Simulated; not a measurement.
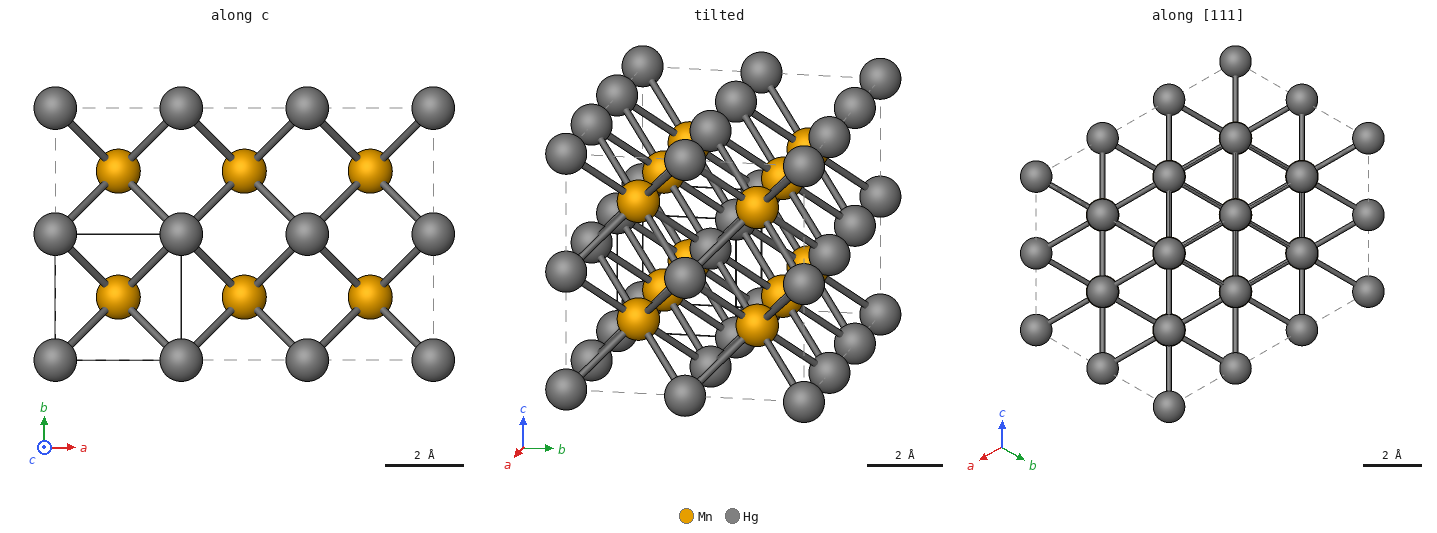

Ball-and-stick representation of a periodic structure, projected along the c axis, slightly off an axis and along [111]. The drawing covers 3×2×2 cells, and the solid lines enclose one conventional unit cell. Cell: a = 3.259 Å, b = 3.259 Å, c = 3.259 Å, α = 90.00°, β = 90.00°, γ = 90.00°.

The formula is MnHg. The lattice is primitive cubic and the space group Pm-3m (No. 221). The arrangement is known as caesium chloride (CsCl, B2) type. Content of the cell: 1 Mn, 1 Hg (Z = 1). Mn is surrounded by eight Hg in a cubic arrangement at about 2.8 Å. Each Hg has eight Mn in a cubic arrangement at about 2.8 Å. The bonds build a three-dimensional framework.

Provenance: a structure as deposited in the Crystallography Open Database. The cell was then strained or its atoms displaced on purpose. A calculation with the program used it as input.

At this level of theory the cell isn't at rest (compressed, at 5 GPa), so its distances can differ from those at equilibrium, the more so the softer the solid.

Run time: the run behind this (2 atoms in its input) took 3.2 s on one thread of Intel Xeon 6975P-C (Granite Rapids), with a peak memory of 0.42 GiB. The host was shared, so the time is rough. The program was a development build.
